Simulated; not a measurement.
**Ta2N: a changed input and its effect**

System: Ta2N (3 atoms in the cell).
Method of the first run: DFT PBE, scalar-relativistic, plane waves, PAW, no spin polarisation.

The structure derives from a Materials Project entry. Text and figures count atoms from 1; the logs count them from 0 in places.

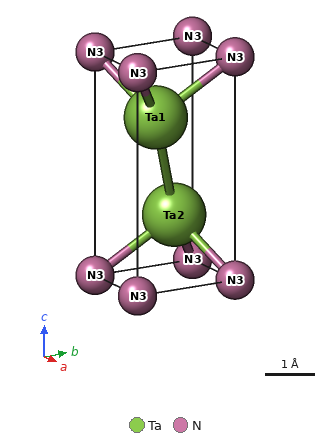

Fig. 1: The input geometry (ball-and-stick view of the cell of the calculation, seen slightly off an axis; atoms are numbered from 1 in the order of the input). An atom can appear more than once, as a periodic image. Near neighbours in the periodic cell (some may lie outside the picture): Ta has 3 N at 2.07 Å and 12 Ta at 2.84 to 2.95 Å; N has 6 Ta at 2.07 Å.

## The input, the first run
```yaml
crystal:
  lattice:
    - [2.9460830528, 0.0, 0.0]
    - [-1.4730415264, 2.5513827654, 0.0]
    - [0.0, 0.0, 4.6377955592]
  atoms:
    - { symbol: Ta, position: [0.6666666667, 0.3333333333, 0.7449050322] }
    - { symbol: Ta, position: [0.3333333333, 0.6666666667, 0.2550949678] }
    - { symbol: "N", position: [0.0, 0.0, 0.0] }
basis:
  ecutwfc: 420
kpoints:
  mp_grid: { grid: [18, 18, 10] }
hamiltonian:
  xc: pbe
scf:
  occupations: { method: gaussian, width: 0.15 }
output:
  forces: true
  stress: true
  eigenvalues: true
```

Launched with:
```bash
dft run input.yaml --threads 2 --pin off --max-ram 5120MiB --backend cpu --events-out ev --progress --plain --runs-dir out
```

Hardware: 2 threads of Intel Xeon @ 2.90GHz (Ice Lake), 192 GiB of memory available, shared host.

## Output, shortened to warnings, some set-up lines, iterations and results (the first run)
```
Basis set: ecut = 420 eV, 687 PW (Γ), exchange–correlation on 40×40×64 points (8 copies of the dense FFT grid, shifted against one another)
Symmetry: 12 space group operations
k-points: 330 of 3240
Initial density: superposition of atomic densities (neutral atoms: chi_scale 0, normalization atom), corrected by the library's trained network
[...]
SCF iter   1: F=—  HF=-20249.974201 eV  |F-HF|=—  |Δ(HF+E_count)|=         —  Δρ=6.93e-3  dr2=2.66e-2  ethr=1.77e-3  ⟨swp⟩=5.1  Hψ=29465  notcnv=0
SCF iter   2: F=—  HF=-20249.971200 eV  |F-HF|=—  |Δ(HF+E_count)|=   3.00e-3  Δρ=4.89e-3  dr2=1.57e-2  ethr=8.60e-5  ⟨swp⟩=1.0  Hψ=9240  notcnv=0
SCF iter   3: F=—  HF=-20249.967863 eV  |F-HF|=—  |Δ(HF+E_count)|=   3.34e-3  Δρ=1.22e-3  dr2=9.68e-4  ethr=5.06e-5  ⟨swp⟩=2.0  Hψ=8871  notcnv=0
SCF iter   4: F=—  HF=-20249.967666 eV  |F-HF|=—  |Δ(HF+E_count)|=   1.97e-4  Δρ=2.94e-4  dr2=3.29e-5  ethr=3.12e-6  ⟨swp⟩=2.1  Hψ=9495  notcnv=0
SCF iter   5: F=—  HF=-20249.967676 eV  |F-HF|=—  |Δ(HF+E_count)|=   1.03e-5  Δρ=8.71e-5  dr2=2.48e-6  ethr=1.06e-7  ⟨swp⟩=2.0  Hψ=9599  notcnv=0
SCF iter   6: F=—  HF=-20249.967676 eV  |F-HF|=—  |Δ(HF+E_count)|=   1.16e-8  Δρ=2.51e-5  dr2=1.49e-7  ethr=7.98e-9  ⟨swp⟩=2.1  Hψ=8874  notcnv=0
SCF iter   7: F=-20249.967676 eV  HF=-20249.967676 eV  |F-HF|=1.15e-9  |Δ(HF+E_count)|=   3.55e-8  Δρ=4.08e-6  dr2=2.09e-9  ethr=3.23e-10  ⟨swp⟩=6.3  Hψ=25920  notcnv=0
SCF 1 converged in 7 iterations: F = -20249.967676 eV  dr2 = 2.09e-9
SCF converged after 7 iterations
Free energy (F): -20249.967676 eV
Harris-Foulkes:  -20249.967676 eV  (|F-HF|=1.15e-9)
Internal energy: -20249.955609 eV  (E = F + TS)
E sigma→0 (E₀):  -20249.961642 eV
Entropy (-TS):   -0.012068 eV (-4.023 meV/atom)
Fermi energy:    23.192827 eV
--- Per-component energies (eV) ---
  E_band       = -71.416938
  E_kinetic    = 884.447642
  E_local      = -1052.377712  (includes V_loc(G=0)·N_el)
  E_nonlocal   = 77.966482
  E_hartree    = 380.953389
  E_xc         = -504.152872
  E_vxc        = -494.002522  (∫ρ·V_xc dr)
  E_paw        = -16923.874522  (= ΣΔE_a)
  E_vpaw       = -249.358356  (= ΣTr[D̂ρ^β])
  E_aug_tail   = 0.000441  (compensation charges beyond the density's cutoff)
  E_ewald      = -3112.918456
  E_smearing   = -0.012068  (= −TS)
  E_closure    = 0.000000  (closes the sum)
  Σ components = -20249.967676   (vs F -20249.967676, Δ=0.00e0)
--- Forces (eV/Å), atoms counted from 1 ---
  atom   1  Ta    -0.00000000     0.00000000    -1.13029877
  atom   2  Ta     0.00000000    -0.00000000     1.13029877
  atom   3  N      0.00000000     0.00000000     0.00000000
  max |Σ_I F_I| component: 5.26e-31 eV/Å
--- Stress (GPa, compression-positive) ---
       60.153691      -0.000000       0.000000
       -0.000000      60.153691       0.000000
        0.000000       0.000000      60.594251
  P = ⅓ Tr σ = 60.3005 GPa (603.005 kbar)
```

For the second run the input was changed thus:
```diff
-    - { symbol: Ta, position: [0.6666666667, 0.3333333333, 0.7449050322] }
-    - { symbol: Ta, position: [0.3333333333, 0.6666666667, 0.2550949678] }
-    - { symbol: "N", position: [0.0, 0.0, 0.0] }
+    - { symbol: Ta, position: [0.6666666667, 0.3333333333, 0.7449050322], spin: 0.2 }
+    - { symbol: Ta, position: [0.3333333333, 0.6666666667, 0.2550949678], spin: 0.2 }
+    - { symbol: "N", position: [0.0, 0.0, 0.0], spin: 0.2 }
+  xc_grid: 2
+magnetization:
+  spin_polarized: true
```

What does this change do to the results?

The energy is the same within 0.01 meV per atom. With spin allowed, the absolute moment of the cell comes to 0.00 μB. The SCF takes 10 iterations against 7. On the same kind of shared host the second run took about 2.5 times as long. The two runs start from different initial densities, which also moves the count.

## Output, shortened to warnings, some set-up lines, iterations and results (the second run)
```
WARN: the starting moments were not kept: the SCF closed with an absolute magnetisation of 1.3e-6 μB, where they sum to 0.6 μB in size (3 sites). That is at most 0.1 of that sum. Measured as dr2_m measures the in/out step, that magnetisation stands 6.1e-13 eV from none, at or under the dr2_threshold of 1.0e-7 eV: it is no larger than a step whose dr2_m would equal this threshold. The system may …
Basis set: ecut = 420 eV, 687 PW (Γ), exchange–correlation on 40×40×64 points (8 copies of the dense FFT grid, shifted against one another)
Symmetry: 12 space group operations
k-points: 330 of 3240
Initial density: superposition of atomic densities (chi_scale 0.1, normalization cell, long waves kept (reshape's long-wave potential 0.04 eV rms))
[...]
SCF iter   1: F=—  HF=-20246.725641 eV  |F-HF|=—  |Δ(HF+E_count)|=         —  Δρ=4.07e-2 (↑4.07e-2 ↓3.08e-2)  dr2=4.86e0  dr2_m=3.75e-2  M=0.033 μB ∫|m|=0.036 μB  β_m=0.30  …
SCF iter   2: F=—  HF=-20247.600790 eV  |F-HF|=—  |Δ(HF+E_count)|=   8.75e-1  Δρ=2.74e-2 (↑2.74e-2 ↓2.20e-2)  dr2=2.53e0  dr2_m=1.90e-2  M=0.026 μB ∫|m|=0.029 μB  β_m=0.63  …
SCF iter   3: F=—  HF=-20249.900270 eV  |F-HF|=—  |Δ(HF+E_count)|=    2.30e0  Δρ=6.19e-3 (↑6.19e-3 ↓5.84e-3)  dr2=9.65e-2  dr2_m=1.28e-4  M=0.003 μB ∫|m|=0.004 μB  β_m=0.58  …
SCF iter   4: F=—  HF=-20249.898261 eV  |F-HF|=—  |Δ(HF+E_count)|=   2.01e-3  Δρ=2.58e-3 (↑2.38e-3 ↓2.58e-3)  dr2=6.28e-3  dr2_m=9.82e-5  M=0.003 μB ∫|m|=0.003 μB  β_m=0.69  …
SCF iter   5: F=—  HF=-20249.963873 eV  |F-HF|=—  |Δ(HF+E_count)|=   6.56e-2  Δρ=6.49e-4 (↑6.49e-4 ↓6.37e-4)  dr2=3.42e-4  dr2_m=6.69e-6  M=0.001 μB ∫|m|=0.001 μB  β_m=0.83  …
SCF iter   6: F=—  HF=-20249.967669 eV  |F-HF|=—  |Δ(HF+E_count)|=   3.80e-3  Δρ=5.48e-5 (↑5.48e-5 ↓4.61e-5)  dr2=3.29e-6  dr2_m=4.57e-8  M=0.000 μB ∫|m|=0.000 μB  β_m=0.84  …
SCF iter   7: F=—  HF=-20249.967676 eV  |F-HF|=—  |Δ(HF+E_count)|=   6.63e-6  Δρ=9.05e-6 (↑7.05e-6 ↓9.05e-6)  dr2=8.53e-8  dr2_m=1.85e-9  M=0.000 μB ∫|m|=0.000 μB  β_m=0.80  …
SCF iter   8: F=—  HF=-20249.967676 eV  |F-HF|=—  |Δ(HF+E_count)|=   3.61e-8  Δρ=1.90e-6 (↑1.90e-6 ↓1.31e-6)  dr2=1.88e-9  dr2_m=3.13e-10  M=0.000 μB ∫|m|=0.000 μB  β_m=0.80  …
SCF iter   9: F=—  HF=-20249.967676 eV  |F-HF|=—  |Δ(HF+E_count)|=   2.90e-9  Δρ=5.54e-7 (↑5.54e-7 ↓2.80e-7)  dr2=7.25e-11  dr2_m=4.14e-11  M=0.000 μB ∫|m|=0.000 μB  β_m=0.85 …
SCF iter  10: F=-20249.967676 eV  HF=-20249.967676 eV  |F-HF|=7.28e-12  |Δ(HF+E_count)|=  2.00e-10  Δρ=1.50e-7 (↑1.50e-7 ↓5.89e-8)  dr2=7.60e-12  dr2_m=2.93e-12  M=0.000 μB …
SCF 1 converged in 10 iterations: F = -20249.967676 eV  dr2 = 7.60e-12
the search or the solves at the SCF's close seem to have found levels that the self-consistency loop had missed (the run counts 5). By its estimate they hold under 1e-12 electrons; where the run keeps them, the occupations were computed again with them
WARN: the starting moments were not kept: the SCF closed with an absolute magnetisation of 1.3e-6 μB, where they sum to 0.6 μB in size (3 sites). That is at most 0.1 of that sum. Measured as dr2_m measures the in/out step, that magnetisation stands 6.1e-13 eV from none, at or under the …
SCF converged after 10 iterations
Magnetization: 0.0000 μB (15.5000 up, 15.5000 down)
Absolute magnetization: 0.0000 μB (∫|ρ↑−ρ↓|, with the PAW one-centre terms)
Spin contamination: 0.0000 ħ² per cell (⟨S²⟩ above its minimum at these occupations)
Per-site moments (μB) at R_I (Å): [(-7.051929795429338e-8, 0.8546627112229951), (-7.051929799489634e-8, 0.8546627112229953), (5.371318567780519e-7, 0.8546627112229951)]
Free energy (F): -20249.967676 eV
Harris-Foulkes:  -20249.967676 eV  (|F-HF|=7.28e-12)
Internal energy: -20249.955609 eV  (E = F + TS)
E sigma→0 (E₀):  -20249.961642 eV
Entropy (-TS):   -0.012068 eV (-4.023 meV/atom)
Fermi energy:    23.192828 eV
--- Per-component energies (eV) ---
  E_band       = -71.417004
[...]
```

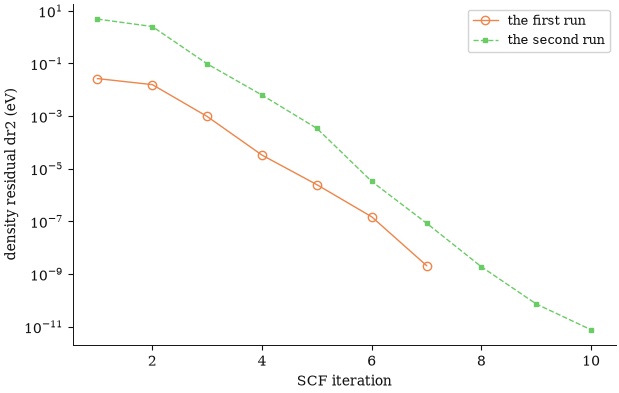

Fig. 2: Convergence of the two runs: density residual dr2 against the SCF iteration. The first run takes 7 iterations in all, and the second run takes 10.

## The two runs side by side

| quantity | the first run | the second run |
| --- | --- | --- |
| outcome | converged | converged |
| free energy per atom (eV) | −6749.9892 | −6749.9892 |
| energy per atom, smearing taken to zero (eV) | −6749.9872 | −6749.9872 |
| gap on the mesh (eV) | 0.00 | 0.00 |
| pressure (GPa) | 60.30 | 60.30 |
| largest force (eV/Å) | 1.130 | 1.130 |
| SCF iterations | 7 | 10 |
| irreducible k-points | 330 | 330 |
| plane waves at Γ | 687 | 687 |
| net moment of the cell (μB) | – | 0.00 |
| absolute moment of the cell (μB) | – | 0.00 |
| wall time (shared host) | 7.1 s | 17 s |

For both runs: Spin–orbit coupling is left out, which matters for Ta. The cell is under a pressure of 60 GPa at this level, so it is not at its volume of zero pressure. For the first run: The cell holds an odd number of electrons but the run has no spin polarisation. For the second run: Warnings: starting moments were lost or changed.
